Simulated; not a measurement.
**Geometry relaxation, with input and output: TiRh**

System: TiRh (P4/mmm, 2 atoms in the cell).
Method: DFT PBEsol, scalar-relativistic, plane waves, PAW, no spin polarisation.

The structure derives from an entry of the Crystallography Open Database. It belongs to a series of runs on one base structure; here: relaxed at 30 GPa. Figures and captions count atoms from 1; the log counts them from 0 in places.

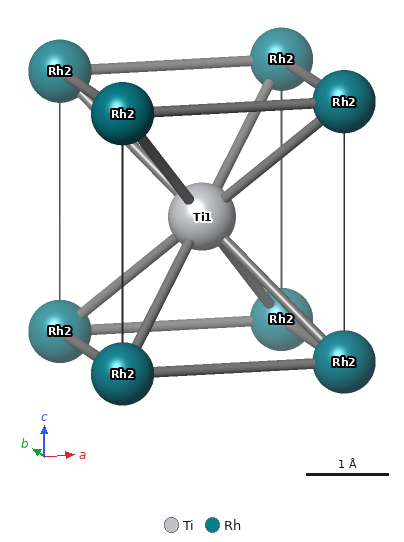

The starting structure (ball-and-stick view of the cell of the calculation, seen slightly off an axis; atoms are numbered from 1 in the order of the input). An atom can appear more than once, as a periodic image. Near neighbours in the periodic cell (some may lie outside the picture): Ti has 8 Rh at 2.57 Å and 4 Ti at 2.82 Å; Rh has 4 Rh at 2.82 Å and 8 Ti at 2.57 Å.

Key numbers

```json
{"quantity": "outcome", "value": "converged"}
{"quantity": "space group (tolerance 0.01 Å)", "value": "P4/mmm (123)"}
{"quantity": "electrons treated", "value": "29"}
{"quantity": "free energy", "value": "−8813.8830 eV"}
{"quantity": "Fermi energy", "value": "21.802 eV"}
{"quantity": "gap on the k-point mesh", "value": "none (metallic)"}
{"quantity": "pressure", "value": "30.00 GPa"}
{"quantity": "final volume", "value": "25.80 Å³"}
{"quantity": "largest force (length of the vector) at the end", "value": "under 0.001 eV/Å"}
{"quantity": "final cell", "value": "a = 2.819 Å, b = 2.819 Å, c = 3.247 Å, α = 90.00°, β = 90.00°, γ = 90.00°"}
{"quantity": "hardware", "value": "1 thread of Arm Neoverse V2, 24 GiB of memory available, shared host"}
{"quantity": "wall time", "value": "24 s"}
{"quantity": "peak memory", "value": "0.4 GiB"}
```

Remarks

The cell was relaxed to the target pressure of the input; what is minimised is then the enthalpy E + pV.

The input
```yaml
crystal:
  lattice:
    - [2.8167891628, 0.0, 0.0]
    - [0.0, 2.8167891628, 0.0]
    - [0.0, 0.0, 3.2443718446]
  atoms:
    - { symbol: Ti, position: [0.5, 0.5, 0.5] }
    - { symbol: Rh, position: [0.0, 0.0, 0.0] }
basis:
  ecutwfc: 420
kpoints:
  mp_grid: { grid: [14, 14, 12] }
hamiltonian:
  xc: pbesol
scf:
  occupations: { method: gaussian, width: 0.1 }
output:
  forces: true
  stress: true
  eigenvalues: true
relax:
  adjacent_minimum: "off"
  f_tol: 0.008
  max_steps: 50
  cell: { stress_tol: 0.08, p_target: 30.0 }
```

Launch command:
```bash
dft run input.yaml --threads 1 --pin off --max-ram 2560MiB --backend cpu --events-out ev --progress --plain --runs-dir out
```

Log
```
Engine: dft, aarch64-unknown-linux-gnu
Pseudopotentials: kind: paw
Pseudopotential: Ti, paw, valence charge 12, recommended cutoff 420 eV (normal), Ti.paw
Pseudopotential: Rh, paw, valence charge 17, recommended cutoff 420 eV (normal), Rh.paw
Functional definition: PBEsol
  exchange = pbesol_x
  correlation = pbesol_c
Crystal: 2 atoms, lattice volume = 25.742 Å³
Basis set: ecut = 420 eV, 511 PW (Γ), exchange–correlation on 40×40×48 points (8 copies of the dense FFT grid, shifted against one another)
Bands: 19, of which v1, the nominal top of the filled ones, is band 15 counted from 1 (14 counted from 0)
Symmetry: 16 space group operations
Space group: P4/mmm (ITA 123), of the structure as read, at distance tolerance 3.0e-5 Å
k-points: 252 of 2352
Non-local potential: Ti, projectors of the file, l = 0: 3, l = 1: 2, l = 2: 3, l = 3: 1
Non-local potential: Rh, projectors of the file, l = 0: 3, l = 1: 2, l = 2: 2, l = 3: 1
PAW form: soft (Blöchl's): semilocal exchange-correlation on the pseudo side does not see the compensation charge
PAW frozen core: Ti, regenerated for the run's functional, and the local potential with it (the file was generated under x = pbe(κ = 0.804, μ = 0.2195149727645171), c = pbe(β = 0.06672455060314922))
PAW frozen core: Rh, regenerated for the run's functional, and the local potential with it (the file was generated under x = pbe(κ = 0.804, μ = 0.2195149727645171), c = pbe(β = 0.06672455060314922))
PAW one-centre angular grid: Ti, 590 points (default); XC on 64 Gauss nodes
PAW one-centre angular grid: Rh, 590 points (default); XC on 64 Gauss nodes
Initial density: superposition of atomic densities (neutral atoms: chi_scale 0, normalization atom), corrected by the library's trained network
Initial wavefunctions: pseudopotential atomic-orbital guess
Functional: x = pbesol(κ = 0.804, μ = 0.12345679012345678), c = pbesol(β = 0.046)
SCF iter   1: F=—  HF=-8813.881952 eV  |F-HF|=—  |Δ(HF+E_count)|=         —  Δρ=1.37e-2  dr2=4.39e-2  ethr=1.77e-3  ⟨swp⟩=4.2  Hψ=18671  notcnv=0
preconditioner: auto → none  [metal: Δε(μ)=0.012 eV  Ē_g=5.557 eV  σ=0.100 eV  W_gap=0.07  n_scr=6 (ndim 8)  ℏωp=26.4 eV  f_vac=0.000  D(μ)=2.59/eV (n_scr^D=28)  sad-step TF]
SCF iter   2: F=—  HF=-8813.873949 eV  |F-HF|=—  |Δ(HF+E_count)|=   8.00e-3  Δρ=6.45e-3  dr2=1.12e-2  ethr=1.51e-4  ⟨swp⟩=2.0  Hψ=7774  notcnv=0  defer=56
SCF iter   3: F=—  HF=-8813.871464 eV  |F-HF|=—  |Δ(HF+E_count)|=   2.48e-3  Δρ=8.18e-4  dr2=1.53e-4  ethr=3.85e-5  ⟨swp⟩=2.0  Hψ=6196  notcnv=0  defer=56
SCF iter   4: F=—  HF=-8813.871477 eV  |F-HF|=—  |Δ(HF+E_count)|=   1.23e-5  Δρ=2.51e-4  dr2=1.28e-5  ethr=5.26e-7  ⟨swp⟩=2.4  Hψ=7300  notcnv=0  defer=56
SCF iter   5: F=—  HF=-8813.871436 eV  |F-HF|=—  |Δ(HF+E_count)|=   4.07e-5  Δρ=3.81e-5  dr2=3.12e-7  ethr=4.41e-8  ⟨swp⟩=2.7  Hψ=7967  notcnv=0  defer=56
SCF iter   6: F=-8813.871436 eV  HF=-8813.871436 eV  |F-HF|=1.27e-9  |Δ(HF+E_count)|=   3.75e-8  Δρ=3.29e-6  dr2=1.56e-9  ethr=3.45e-10  ⟨swp⟩=4.6  Hψ=15435  notcnv=0
the search or the solves at the SCF's close seem to have found levels that the self-consistency loop had missed (the run counts 1). By its estimate they hold under 1e-12 electrons; where the run keeps them, the occupations were computed again with them
SCF 1 converged in 6 iterations: F = -8813.871436 eV  dr2 = 1.56e-9
  greatest PAW one-centre occupation: 1.000 electrons in one spin orbital (limit 2), on the Rh atom at site 1 (counted from 0), in its partial waves of l = 0
relax step   1: F+E_penalty+E_count = -8813.87143582 eV  Δ(F+E_penalty+E_count) = +0.000e0 eV  max|allowed force component| = 2.820e-29 eV/Å  Δτ_max = 0.0000 Å  P = +30.791 GPa  Ω = 25.742 Å³  (6 SCF iters, dr2 threshold 1.00e-7 eV, accepted)
Crystal: 2 atoms, lattice volume = 25.844 Å³
Initial density: handed on by an earlier stage of this run
Initial wavefunctions: those handed on with the density
iter 1 solved again at ethr=3.80e-6 eV; its pass at ethr=3.10e-3 eV (dr2=1.10e-3 eV) is discarded
SCF iter   1: F=—  HF=-8813.890761 eV  |F-HF|=—  |Δ(HF+E_count)|=         —  Δρ=1.62e-3  dr2=1.10e-3  ethr=3.80e-6  ⟨swp⟩=1.0  Hψ=20262  notcnv=0
preconditioner: auto → none  [metal: Δε(μ)=0.008 eV  Ē_g=5.522 eV  σ=0.100 eV  W_gap=0.04  n_scr=6 (ndim 8)  ℏωp=26.3 eV  f_vac=0.000  D(μ)=2.55/eV (n_scr^D=28)]
SCF iter   2: F=—  HF=-8813.890666 eV  |F-HF|=—  |Δ(HF+E_count)|=   9.49e-5  Δρ=6.16e-4  dr2=1.65e-4  ethr=3.78e-6  ⟨swp⟩=1.0  Hψ=4788  notcnv=0
SCF iter   3: F=—  HF=-8813.890611 eV  |F-HF|=—  |Δ(HF+E_count)|=   5.50e-5  Δρ=1.63e-4  dr2=1.06e-5  ethr=5.68e-7  ⟨swp⟩=1.6  Hψ=4997  notcnv=0
iter 4 did not close the SCF: its close was put off for the readings that it lacked (scf_convergence_deferred on its scf_iter line)
SCF iter   4: F=-8813.890610 eV  HF=-8813.890610 eV  |F-HF|=1.54e-8  |Δ(HF+E_count)|=   1.08e-6  Δρ=3.10e-5  dr2=6.54e-8  ethr=3.65e-8  ⟨swp⟩=1.6  Hψ=5196  notcnv=0
iter 5 did not close the SCF: its close was put off for the readings that it lacked (scf_convergence_deferred on its scf_iter line)
SCF iter   5: F=-8813.890610 eV  HF=-8813.890610 eV  |F-HF|=6.44e-10  |Δ(HF+E_count)|=   5.60e-9  Δρ=2.37e-6  dr2=9.41e-10  ethr=2.25e-10  ⟨swp⟩=2.2  Hψ=6946  notcnv=0
SCF iter   6: F=-8813.890610 eV  HF=-8813.890610 eV  |F-HF|=1.46e-11  |Δ(HF+E_count)|=  1.27e-10  Δρ=4.73e-7  dr2=2.79e-11  ethr=3.25e-12  ⟨swp⟩=1.3  Hψ=13691  notcnv=0
SCF 2 converged in 6 iterations: F = -8813.890610 eV  dr2 = 2.79e-11
relax step   2: F+E_penalty+E_count = -8813.89061031 eV  Δ(F+E_penalty+E_count) = -1.917e-2 eV  max|allowed force component| = 1.972e-31 eV/Å  Δτ_max = 0.0000 Å  P = +29.471 GPa  Ω = 25.844 Å³  energy of the carried Pulay correction = -4.837e-5 eV  (6 SCF iters, dr2 threshold 2.00e-7 eV, accepted)
Crystal: 2 atoms, lattice volume = 25.803 Å³
iter 1 solved again at ethr=6.24e-7 eV; its pass at ethr=3.10e-3 eV (dr2=1.81e-4 eV) is discarded
SCF iter   1: F=—  HF=-8813.883056 eV  |F-HF|=—  |Δ(HF+E_count)|=         —  Δρ=6.55e-4  dr2=1.78e-4  ethr=6.24e-7  ⟨swp⟩=1.0  Hψ=19779  notcnv=0
preconditioner: auto → none  [metal: Δε(μ)=0.004 eV  Ē_g=5.519 eV  σ=0.100 eV  W_gap=0.03  n_scr=6 (ndim 8)  ℏωp=26.4 eV  f_vac=0.000  D(μ)=2.56/eV (n_scr^D=28)]
SCF iter   2: F=—  HF=-8813.883007 eV  |F-HF|=—  |Δ(HF+E_count)|=   4.84e-5  Δρ=2.50e-4  dr2=2.71e-5  ethr=6.15e-7  ⟨swp⟩=1.0  Hψ=4789  notcnv=0
SCF iter   3: F=—  HF=-8813.883004 eV  |F-HF|=—  |Δ(HF+E_count)|=   3.09e-6  Δρ=6.68e-5  dr2=1.79e-6  ethr=9.34e-8  ⟨swp⟩=1.6  Hψ=4995  notcnv=0
iter 4 did not close the SCF: its close was put off for the readings that it lacked (scf_convergence_deferred on its scf_iter line)
SCF iter   4: F=-8813.883004 eV  HF=-8813.883004 eV  |F-HF|=2.69e-9  |Δ(HF+E_count)|=   1.81e-7  Δρ=1.26e-5  dr2=1.09e-8  ethr=6.16e-9  ⟨swp⟩=1.5  Hψ=5132  notcnv=0
iter 5 did not close the SCF: its close was put off for the readings that it lacked (scf_convergence_deferred on its scf_iter line)
SCF iter   5: F=-8813.883004 eV  HF=-8813.883004 eV  |F-HF|=6.73e-11  |Δ(HF+E_count)|=  7.19e-10  Δρ=9.36e-7  dr2=1.15e-10  ethr=3.77e-11  ⟨swp⟩=2.1  Hψ=6711  notcnv=0
SCF iter   6: F=-8813.883004 eV  HF=-8813.883004 eV  |F-HF|=1.82e-12  |Δ(HF+E_count)|=  1.27e-11  Δρ=2.01e-7  dr2=4.38e-12  ethr=1.00e-12  ⟨swp⟩=1.0  Hψ=13951  notcnv=0
SCF 3 converged in 6 iterations: F = -8813.883004 eV  dr2 = 4.38e-12
relax step   3: F+E_penalty+E_count = -8813.88300384 eV  Δ(F+E_penalty+E_count) = +7.606e-3 eV  max|allowed force component| = 1.775e-30 eV/Å  Δτ_max = 0.0000 Å  P = +29.998 GPa  Ω = 25.803 Å³  energy of the carried Pulay correction = -2.886e-5 eV  (6 SCF iters, dr2 threshold 2.00e-7 eV, accepted)
Initial wavefunctions: pseudopotential atomic-orbital guess (no wavefunctions were taken with the density)
iter 1 solved again at ethr=3.28e-9 eV; its pass at ethr=3.10e-3 eV (dr2=9.52e-7 eV) is discarded
SCF iter   1: F=—  HF=-8813.883069 eV  |F-HF|=—  |Δ(HF+E_count)|=         —  Δρ=4.65e-6  dr2=9.31e-10  ethr=3.28e-9  ⟨swp⟩=3.9  Hψ=34573  notcnv=0
preconditioner: auto → none  [metal: Δε(μ)=0.004 eV  Ē_g=5.522 eV  σ=0.100 eV  W_gap=0.02  n_scr=6 (ndim 8)  ℏωp=26.4 eV  f_vac=0.000  D(μ)=2.56/eV (n_scr^D=28)]
SCF iter   2: F=—  HF=-8813.883036 eV  |F-HF|=—  |Δ(HF+E_count)|=   3.26e-5  Δρ=2.24e-6  dr2=1.66e-10  ethr=3.21e-12  ⟨swp⟩=2.4  Hψ=8756  notcnv=0
iter 3 did not close the SCF: its close was put off for the readings that it lacked (scf_convergence_deferred on its scf_iter line)
SCF iter   3: F=-8813.883036 eV  HF=-8813.883036 eV  |F-HF|=1.09e-11  |Δ(HF+E_count)|=  1.38e-10  Δρ=5.51e-7  dr2=9.38e-12  ethr=1.00e-12  ⟨swp⟩=1.2  Hψ=5289  notcnv=0
iter 4 did not close the SCF: its close was put off for the readings that it lacked (scf_convergence_deferred on its scf_iter line)
SCF iter   4: F=-8813.883036 eV  HF=-8813.883036 eV  |F-HF|=0.00e0  |Δ(HF+E_count)|=  1.27e-11  Δρ=8.91e-8  dr2=4.34e-13  ethr=1.00e-12  ⟨swp⟩=1.0  Hψ=4788  notcnv=0
iter 5 did not close the SCF: its close was put off for the readings that it lacked (scf_convergence_deferred on its scf_iter line)
SCF iter   5: F=-8813.883036 eV  HF=-8813.883036 eV  |F-HF|=0.00e0  |Δ(HF+E_count)|=  1.82e-12  Δρ=2.25e-8  dr2=5.33e-14  ethr=1.00e-12  ⟨swp⟩=1.0  Hψ=4788  notcnv=0
iter 6 did not close the SCF: its close was put off for the readings that it lacked (scf_convergence_deferred on its scf_iter line)
SCF iter   6: F=-8813.883036 eV  HF=-8813.883036 eV  |F-HF|=0.00e0  |Δ(HF+E_count)|=  1.82e-12  Δρ=3.61e-9  dr2=1.65e-15  ethr=1.00e-12  ⟨swp⟩=1.0  Hψ=4788  notcnv=0
SCF iter   7: F=-8813.883036 eV  HF=-8813.883036 eV  |F-HF|=0.00e0  |Δ(HF+E_count)|=  1.82e-12  Δρ=1.07e-9  dr2=2.47e-16  ethr=1.00e-12  ⟨swp⟩=1.0  Hψ=10584  notcnv=0
SCF 4 converged in 7 iterations: F = -8813.883036 eV  dr2 = 2.47e-16
relax step   4: F+E_penalty+E_count = -8813.88303642 eV  Δ(F+E_penalty+E_count) = -3.258e-5 eV  max|allowed force component| = 1.775e-30 eV/Å  Δτ_max = 0.0000 Å  P = +29.998 GPa  Ω = 25.803 Å³  stress off target by 3.16e-3 GPa  SCF on the basis re-selected at this cell (its energy is not comparable with the rows above)  (7 SCF iters)
```

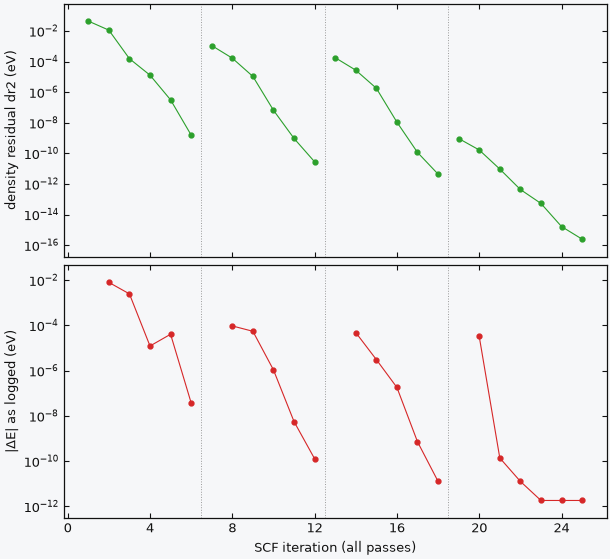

Convergence of the self-consistent field: density residual dr2 and size of the energy change against the SCF iteration. The dotted lines part the SCF passes of the relaxation: geometry steps, rejected trials and re-solves on a re-selected basis. The passes take 6, 6, 6 and 7 iterations.

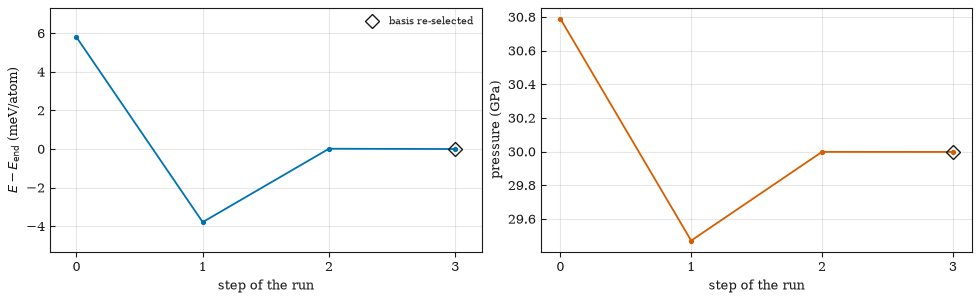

Progress of the relaxation, step by step (the first geometry is step 0 here and step 1 in the log). The atoms keep their places relative to the cell (all moves are under 0.005 Å). Over 2 geometry steps the energy falls by 5.8 meV per atom. All forces vanish by symmetry, so only the cell relaxes. Pressure: 30.79 GPa at the start and 30.00 GPa at the end. A last SCF at the same geometry on a re-selected plane-wave basis shifts the energy by next to nothing (0.0 meV per atom).

```
basis re-selected at this cell: Δ(F+E_penalty+E_count) = -3.258e-5 eV, ΔP = -0.000 GPa vs the last step (what re-selecting the basis moved, of the pressure what is left beyond the Pulay correction that the steps carried, after the strain that the cell walked since its last selection, with what the two solves' SCF thresholds leave and, on support functions, any second-order correction that the steps lacked; it is no measure of the basis error at this ecutwfc). This SCF's stress stands 3.16e-3 GPa from its target on what of the cell is left free (relax.cell.stress_tol is 8.00e-2 GPa) and its largest allowed force component is 1.77e-30 eV/Å (relax.f_tol is 8.00e-3 eV/Å): within both
SCF converged after 7 iterations
Free energy (F): -8813.883036 eV
Harris-Foulkes:  -8813.883036 eV  (|F-HF|=0.00e0)
Internal energy: -8813.870243 eV  (E = F + TS)
E sigma→0 (E₀):  -8813.876639 eV
Entropy (-TS):   -0.012794 eV (-6.397 meV/atom)
Fermi energy:    21.802092 eV
--- Per-component energies (eV) ---
  E_band       = -168.656601
  E_kinetic    = 856.056436
  E_local      = -2214.690423  (includes V_loc(G=0)·N_el)
  E_nonlocal   = 365.245241
  E_hartree    = 836.595811
  E_xc         = -321.650654
  E_vxc        = -405.261001  (∫ρ·V_xc dr)
  E_paw        = -4546.989018  (= ΣΔE_a)
  E_vpaw       = -443.199449  (= ΣTr[D̂ρ^β])
  E_aug_tail   = 0.000974  (compensation charges beyond the density's cutoff)
  E_ewald      = -3788.854193
  E_core_change = 0.415584  (= ΣΔE_core)
  E_smearing   = -0.012794  (= −TS)
  E_closure    = 0.000000  (closes the sum)
  Σ components = -8813.883036   (vs F -8813.883036, Δ=0.00e0)
--- Forces (eV/Å), atoms counted from 1 ---
  atom   1  Ti    -0.00000000    -0.00000000     0.00000000
  atom   2  Rh     0.00000000    -0.00000000     0.00000000
  max |Σ_I F_I| component: 3.55e-30 eV/Å
--- Stress (GPa, compression-positive) ---
       29.996837       0.000000       0.000000
        0.000000      29.996837       0.000000
        0.000000       0.000000      30.000485
  P = ⅓ Tr σ = 29.9981 GPa (299.981 kbar)
--- Band table (eV; the first three rows and the last of 252) ---
  k-point 0: bands = ["-57.3164", "-35.0925", "-25.2599", "-25.1527", "-25.1527", "-11.4203", "-11.2247", "-11.2247", "13.7390", "15.4669", "15.6656", "18.9227", "18.9227", "19.9397", "22.0384", "23.3701", "24.9602", "25.1203", "25.1203"]
  k-point 1: bands = ["-57.3162", "-35.0926", "-25.2616", "-25.1522", "-25.1522", "-11.4332", "-11.2255", "-11.2255", "13.8677", "15.5561", "15.7175", "18.9399", "18.9399", "19.9662", "21.9220", "23.3374", "24.9133", "24.9293", "24.9293"]
  k-point 2: bands = ["-57.3155", "-35.0928", "-25.2663", "-25.1507", "-25.1507", "-11.4683", "-11.2277", "-11.2277", "14.2380", "15.8137", "15.8678", "18.9909", "18.9909", "20.0408", "21.6003", "23.2192", "24.4516", "24.4516", "24.7833"]
  k-point 251: bands = ["-57.2697", "-34.9578", "-25.3731", "-25.3731", "-25.2554", "-11.6889", "-11.6889", "-11.4928", "16.7504", "17.4112", "17.4112", "19.2629", "20.0117", "20.0117", "20.6260", "21.6056", "24.4694", "25.4101", "31.9000"]
--- Relaxed structure (3 steps of the walk, 3 accepted, 1 SCFs on fresh bases) ---
  F+E_penalty+E_count = -8813.88303642 eV   max|allowed force component| = 1.775e-30 eV/Å   (the final SCF, on the basis selected at the relaxed cell)
  cell:  # Å, volume = 25.8030 Å³
    - [2.8191567300351665, 1.1483168619896434e-35, 0.0]
    - [1.1483168619896434e-35, 2.8191567300351665, 0.0]
    - [0.0, 0.0, 3.2466165418612754]
  atoms:
    - { symbol: Ti, position: [0.5, 0.5, 0.5] }
    - { symbol: Rh, position: [-2.08658561731649e-39, -5.3416591803302145e-37, 0.0] }
```

Trajectory as extended XYZ (Å, eV, eV/Å), 4 frames, from step=1 to step=4
```
2
Lattice="2.8168 0.0000 0.0000 0.0000 2.8168 0.0000 0.0000 0.0000 3.2444" Properties=species:S:1:pos:R:3:forces:R:3 step=1 energy=-8813.87144 pressure_GPa=30.79
Ti    1.4084    1.4084    1.6222    0.0000   0.0000   0.0000
Rh    0.0000    0.0000    0.0000    0.0000   0.0000   0.0000
2
Lattice="2.8209 0.0000 0.0000 0.0000 2.8209 0.0000 0.0000 0.0000 3.2478" Properties=species:S:1:pos:R:3:forces:R:3 step=2 energy=-8813.89061 pressure_GPa=29.47
Ti    1.4104    1.4104    1.6239    0.0000   0.0000   0.0000
Rh    0.0000    0.0000    0.0000    0.0000   0.0000   0.0000
2
Lattice="2.8192 0.0000 0.0000 0.0000 2.8192 0.0000 0.0000 0.0000 3.2466" Properties=species:S:1:pos:R:3:forces:R:3 step=3 energy=-8813.88300 pressure_GPa=30.00
Ti    1.4096    1.4096    1.6233    0.0000   0.0000   0.0000
Rh    0.0000    0.0000    0.0000    0.0000   0.0000   0.0000
2
Lattice="2.8192 0.0000 0.0000 0.0000 2.8192 0.0000 0.0000 0.0000 3.2466" Properties=species:S:1:pos:R:3:forces:R:3 step=4 energy=-8813.88304 pressure_GPa=30.00
Ti    1.4096    1.4096    1.6233    0.0000   0.0000   0.0000
Rh    0.0000    0.0000    0.0000    0.0000   0.0000   0.0000
```

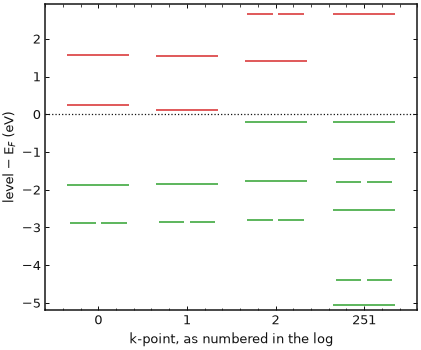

Kohn–Sham levels near the Fermi level (dotted) at the few k-points that the log prints; levels within 0.02 eV of each other stand side by side. The system is metallic on the full mesh.
